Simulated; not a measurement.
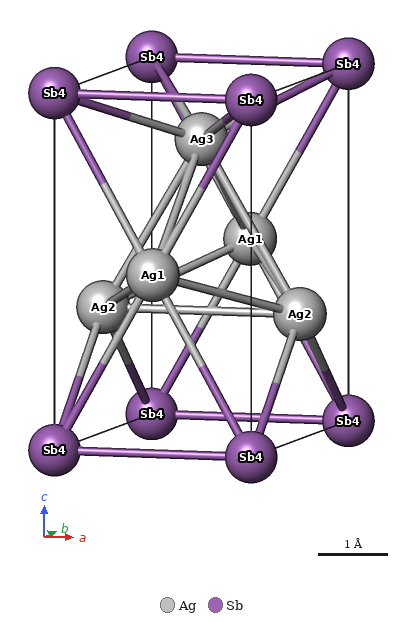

Fig. 1: The structure (ball-and-stick view of the cell of the calculation, seen slightly off an axis; atoms are numbered from 1 in the order of the input). Near neighbours in the crystal (not all of them lie inside the picture): Ag has 8 Ag at 2.92 to 3.10 Å and 4 Sb at 2.97 to 3.01 Å; Ag has 10 Ag at 2.92 to 3.10 Å and 2 Sb at 3.03 Å; Sb has 10 Ag at 2.97 to 3.03 Å and 2 Sb at 2.99 Å.

# Ag3Sb: a changed input and its effect

System: Ag3Sb (Pmm2, 4 atoms in the cell).
Method of run 1: DFT PBE, scalar-relativistic, plane waves, PAW, no spin polarisation.

The structure derives from an entry of the Crystallography Open Database. Text and figures count atoms from 1; the logs count them from 0 in places.

**Input, run 1**
```yaml
crystal:
  lattice:
    - [2.99, 0.0, 0.0]
    - [0.0, 4.82, 0.0]
    - [0.0, 0.0, 5.225]
  atoms:
    - { symbol: Ag, position: [0.5, 0.0, 0.5] }
    - { symbol: Ag, position: [0.0, 0.5, 0.35] }
    - { symbol: Ag, position: [0.5, 0.5, 0.83] }
    - { symbol: Sb, position: [0.0, 0.0, 0.0] }
basis:
  ecutwfc: 420
  fft_grid_basis: typed
kpoints:
  mp_grid: { grid: [12, 8, 8] }
hamiltonian:
  xc: pbe
  pseudopotentials: { kind: paw }
scf:
  occupations: { method: gaussian, width: 0.05 }
output:
  forces: true
  stress: true
  eigenvalues: true
  bader: true
  write_density: true
  volumetric_format: npy
  elf: true
```

Launched with:
```bash
dft run input.yaml --threads 1 --pin off --max-ram 2560MiB --backend cpu --events-out ev --progress --plain --runs-dir out
```

Hardware: 1 thread of Arm Neoverse N1, 98 GiB of memory available, shared host.

**Output, shortened to warnings, some set-up lines, iterations and results (run 1)**
```
Basis set: ecut = 420 eV, 1441 PW (Γ), exchange–correlation on 40×72×72 points (8 copies of the dense FFT grid, shifted against one another)
Symmetry: 4 space group operations
k-points: 175 of 768 (time reversal used)
Initial density: superposition of atomic densities (neutral atoms: chi_scale 0, normalization atom), corrected by the library's trained network
[...]
SCF iter   1: F=—  HF=-29255.681463 eV  |F-HF|=—  |Δ(HF+E_count)|=         —  Δρ=1.99e-3  dr2=3.94e-3  ethr=1.77e-3  ⟨swp⟩=6.6  Hψ=30096  notcnv=0  defer=53
SCF iter   2: F=—  HF=-29255.681572 eV  |F-HF|=—  |Δ(HF+E_count)|=   1.09e-4  Δρ=1.13e-3  dr2=1.54e-3  ethr=5.47e-6  ⟨swp⟩=2.1  Hψ=11879  notcnv=0  defer=212
SCF iter   3: F=—  HF=-29255.681533 eV  |F-HF|=—  |Δ(HF+E_count)|=   3.89e-5  Δρ=3.10e-4  dr2=1.82e-4  ethr=2.13e-6  ⟨swp⟩=2.1  Hψ=9153  notcnv=0  defer=212
SCF iter   4: F=—  HF=-29255.681502 eV  |F-HF|=—  |Δ(HF+E_count)|=   3.12e-5  Δρ=1.18e-4  dr2=1.19e-5  ethr=2.53e-7  ⟨swp⟩=2.1  Hψ=9949  notcnv=0  defer=212
SCF iter   5: F=—  HF=-29255.681431 eV  |F-HF|=—  |Δ(HF+E_count)|=   7.09e-5  Δρ=3.30e-5  dr2=1.78e-6  ethr=1.66e-8  ⟨swp⟩=2.0  Hψ=10572  notcnv=0  defer=212
SCF iter   6: F=—  HF=-29255.681431 eV  |F-HF|=—  |Δ(HF+E_count)|=   3.18e-7  Δρ=1.24e-5  dr2=2.30e-7  ethr=2.48e-9  ⟨swp⟩=2.0  Hψ=11403  notcnv=0  defer=212
SCF iter   7: F=-29255.681431 eV  HF=-29255.681431 eV  |F-HF|=1.12e-8  |Δ(HF+E_count)|=   6.63e-8  Δρ=3.69e-6  dr2=1.81e-8  ethr=1.39e-10  ⟨swp⟩=8.8  Hψ=32181  notcnv=0
SCF 1 converged in 7 iterations: F = -29255.681431 eV  dr2 = 1.81e-8
SCF converged after 7 iterations
Free energy (F): -29255.681431 eV
Harris-Foulkes:  -29255.681431 eV  (|F-HF|=1.12e-8)
Internal energy: -29255.679926 eV  (E = F + TS)
E sigma→0 (E₀):  -29255.680678 eV
Entropy (-TS):   -0.001505 eV (-0.376 meV/atom)
Fermi energy:    16.425123 eV
--- Per-component energies (eV) ---
  E_band       = -854.930631
  E_kinetic    = 1791.326935
  E_local      = -8323.305762  (includes V_loc(G=0)·N_el)
  E_nonlocal   = 602.822195
  E_hartree    = 3803.054873
  E_xc         = -694.419196
  E_vxc        = -802.825466  (∫ρ·V_xc dr)
  E_paw        = -16281.611770  (= ΣΔE_a)
  E_vpaw       = -1729.056805  (= ΣTr[D̂ρ^β])
  E_aug_tail   = 0.000949  (compensation charges beyond the density's cutoff)
  E_ewald      = -10153.548149
  E_smearing   = -0.001505  (= −TS)
  E_closure    = -0.000000  (closes the sum)
  Σ components = -29255.681431   (vs F -29255.681431, Δ=0.00e0)
--- Forces (eV/Å), atoms counted from 1 ---
  atom   1  Ag     0.00000000     0.00000000    -0.04209088
  atom   2  Ag     0.00000000     0.00000000    -0.10955352
  atom   3  Ag     0.00000000     0.00000000    -0.08704189
  atom   4  Sb     0.00000000     0.00000000     0.23867695
  max |Σ_I F_I| component: 9.34e-6 eV/Å
--- Stress (GPa, compression-positive) ---
        9.789872       0.000000       0.000000
        0.000000       4.548009       0.000000
        0.000000       0.000000       4.585654
  P = ⅓ Tr σ = 6.3078 GPa (63.078 kbar)
--- Bader charges: 4 sites ---
  site symbol  charge [e]  shift [e]
     0     Ag     -0.0472     0.0000
     1     Ag     -0.0546     0.0000
     2     Ag     -0.0500     0.0000
     3     Sb      0.1519     0.0000
  estimated error of the sums over rays = 5.4e-4 e
```

For run 2 the input was changed thus:
```diff
-    - { symbol: Ag, position: [0.5, 0.0, 0.5] }
+    - { symbol: Ag, position: [0.5, 0.020746888, 0.5] }
-  elf: true
```

What does this change do to the results?

With the same functional and potentials, run 2 lies 5.1 meV per atom higher. The pressure goes from 6.31 to 6.53 GPa. The largest force goes from 0.239 to 0.411 eV/Å. The number of SCF iterations is the same. The irreducible k-points go from 175 to 238.

**Output, shortened to warnings, some set-up lines, iterations and results (run 2)**
```
Basis set: ecut = 420 eV, 1441 PW (Γ), exchange–correlation on 40×72×72 points (8 copies of the dense FFT grid, shifted against one another)
Symmetry: 2 space group operations
k-points: 238 of 768 (time reversal used)
Initial density: superposition of atomic densities (neutral atoms: chi_scale 0, normalization atom), corrected by the library's trained network
[...]
SCF iter   1: F=—  HF=-29255.661261 eV  |F-HF|=—  |Δ(HF+E_count)|=         —  Δρ=2.00e-3  dr2=3.92e-3  ethr=1.77e-3  ⟨swp⟩=6.5  Hψ=40886  notcnv=0  defer=67
SCF iter   2: F=—  HF=-29255.661372 eV  |F-HF|=—  |Δ(HF+E_count)|=   1.10e-4  Δρ=1.14e-3  dr2=1.53e-3  ethr=5.44e-6  ⟨swp⟩=2.1  Hψ=16445  notcnv=0  defer=289
SCF iter   3: F=—  HF=-29255.661334 eV  |F-HF|=—  |Δ(HF+E_count)|=   3.76e-5  Δρ=3.12e-4  dr2=1.83e-4  ethr=2.13e-6  ⟨swp⟩=2.2  Hψ=12631  notcnv=0  defer=289
SCF iter   4: F=—  HF=-29255.661299 eV  |F-HF|=—  |Δ(HF+E_count)|=   3.50e-5  Δρ=1.18e-4  dr2=1.17e-5  ethr=2.54e-7  ⟨swp⟩=2.1  Hψ=13614  notcnv=0  defer=289
SCF iter   5: F=—  HF=-29255.661209 eV  |F-HF|=—  |Δ(HF+E_count)|=   8.97e-5  Δρ=3.29e-5  dr2=1.77e-6  ethr=1.62e-8  ⟨swp⟩=2.0  Hψ=14363  notcnv=0  defer=289
SCF iter   6: F=—  HF=-29255.661209 eV  |F-HF|=—  |Δ(HF+E_count)|=   3.10e-7  Δρ=1.23e-5  dr2=2.23e-7  ethr=2.46e-9  ⟨swp⟩=2.0  Hψ=15497  notcnv=0  defer=289
SCF iter   7: F=-29255.661209 eV  HF=-29255.661209 eV  |F-HF|=1.14e-8  |Δ(HF+E_count)|=   6.36e-8  Δρ=3.60e-6  dr2=1.81e-8  ethr=1.39e-10  ⟨swp⟩=8.9  Hψ=43509  notcnv=0
SCF 1 converged in 7 iterations: F = -29255.661209 eV  dr2 = 1.81e-8
SCF converged after 7 iterations
Free energy (F): -29255.661209 eV
Harris-Foulkes:  -29255.661209 eV  (|F-HF|=1.14e-8)
Internal energy: -29255.659747 eV  (E = F + TS)
E sigma→0 (E₀):  -29255.660478 eV
Entropy (-TS):   -0.001462 eV (-0.366 meV/atom)
Fermi energy:    16.424267 eV
--- Per-component energies (eV) ---
  E_band       = -855.067484
  E_kinetic    = 1791.452855
  E_local      = -8336.284376  (includes V_loc(G=0)·N_el)
  E_nonlocal   = 602.812926
  E_hartree    = 3809.454382
  E_xc         = -694.463237
  E_vxc        = -802.886371  (∫ρ·V_xc dr)
  E_paw        = -16281.619056  (= ΣΔE_a)
  E_vpaw       = -1729.069711  (= ΣTr[D̂ρ^β])
  E_aug_tail   = 0.000938  (compensation charges beyond the density's cutoff)
  E_ewald      = -10147.014178
  E_smearing   = -0.001462  (= −TS)
  E_closure    = -0.000000  (closes the sum)
  Σ components = -29255.661209   (vs F -29255.661209, Δ=0.00e0)
--- Forces (eV/Å), atoms counted from 1 ---
  atom   1  Ag     0.00000000    -0.40925333    -0.04116866
  atom   2  Ag     0.00000000     0.34096535    -0.13700090
  atom   3  Ag     0.00000000     0.16558310    -0.06094162
  atom   4  Sb     0.00000000    -0.09729388     0.23910126
  max |Σ_I F_I| component: 9.92e-6 eV/Å
--- Stress (GPa, compression-positive) ---
        9.921073       0.000000       0.000000
        0.000000       4.971681       0.004261
        0.000000       0.004261       4.686564
  P = ⅓ Tr σ = 6.5264 GPa (65.264 kbar)
--- Bader charges: 4 sites ---
  site symbol  charge [e]  shift [e]
     0     Ag     -0.0465     0.0000
     1     Ag     -0.0547     0.0000
     2     Ag     -0.0500     0.0000
     3     Sb      0.1512     0.0000
  estimated error of the sums over rays = 4.7e-4 e
```

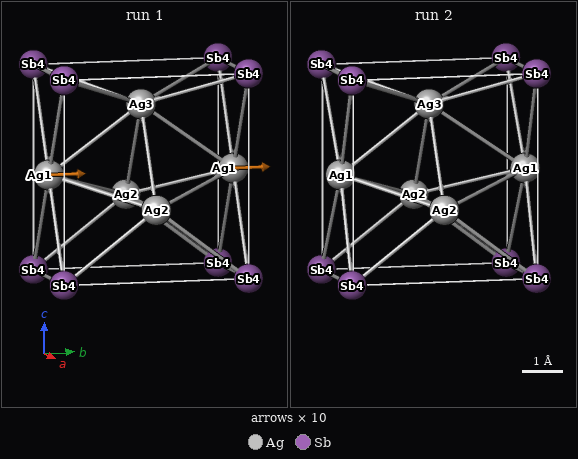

Fig. 2: The two input geometries at one scale (ball-and-stick view of the cell of the calculation, seen slightly off an axis). The orange arrows on the first give the shifts of the atoms relative to the cell, magnified 10 times. The atom that moves furthest is Ag1 (0.10 Å). Sb stays in place. The lattice vectors keep their values. Among the contacts that change: Ag1–Ag2 2.942 → 3.025 Å, Ag1–Ag3 2.963 → 3.045 Å.

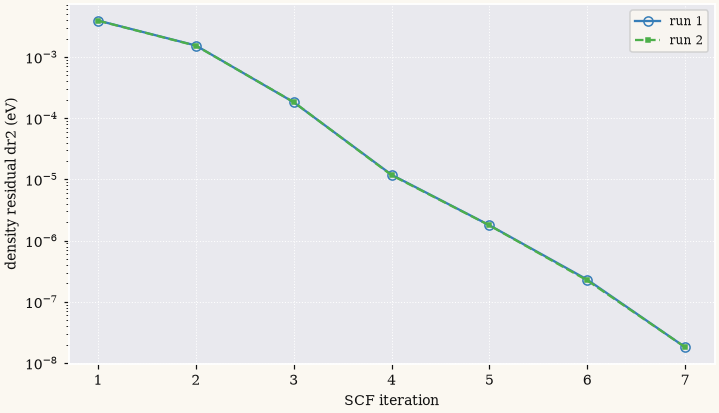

Fig. 3: Convergence of the two runs: density residual dr2 against the SCF iteration. Run 1 takes 7 iterations in all, and run 2 takes 7.

**The two runs side by side**

```tsv
quantity	run 1	run 2
outcome	converged	converged
free energy per atom (eV)	−7313.9204	−7313.9153
gap on the mesh (eV)	0.00	0.00
pressure (GPa)	6.31	6.53
largest force (eV/Å)	0.239	0.411
SCF iterations	7	7
irreducible k-points	175	238
plane waves at Γ	1441	1441
wall time (shared host)	2.1 min	2.2 min
```
